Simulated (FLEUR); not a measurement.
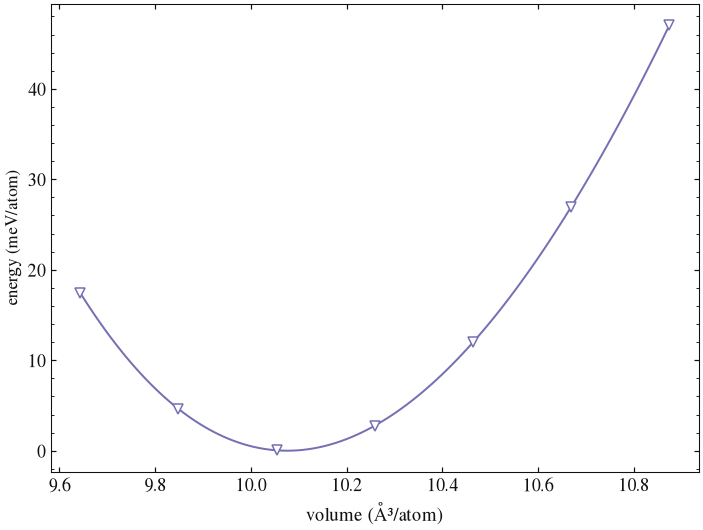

The plot gives the computed energy against volume for CoPtO₂, space group R-3m (No. 166).

Cell as given: a = 6.159 Å, b = 6.159 Å, c = 6.159 Å, α = 26.51°, β = 26.51°, γ = 26.51°; 4 atoms.

Method: all-electron LAPW DFT, collinear spins; energies at scaled volumes of the given cell, shape and fractions fixed, counted from the fit's minimum, third-order Birch-Murnaghan fit (FLEUR MaX-R8.1 (later development tree)). Level: PBEsol, collinear spin.

k mesh 11×11×11; occupations Fermi–Dirac; smearing width 0.05 eV; potentials all electron; program settings basis FLAPW, kmax 5.38 1/bohr.

Give the fitted equation-of-state parameters.

A third-order Birch–Murnaghan fit gives V0 = 10.08 Å³/atom, B0 = 276 GPa and B′ = 4.9.

Keep in mind: spin-orbit coupling left out, heavy elements; the atomic fractions, and in a volume scan the shape, are frozen while scaling, which makes layered, chain and framework solids too stiff.

The computed values:

| volume (Å³/atom) | energy (meV/atom) |
| --- | --- |
| 9.64 | 17.42 |
| 9.85 | 4.62 |
| 10.05 | 0.04 |
| 10.26 | 2.77 |
| 10.46 | 11.97 |
| 10.67 | 26.95 |
| 10.87 | 47.00 |
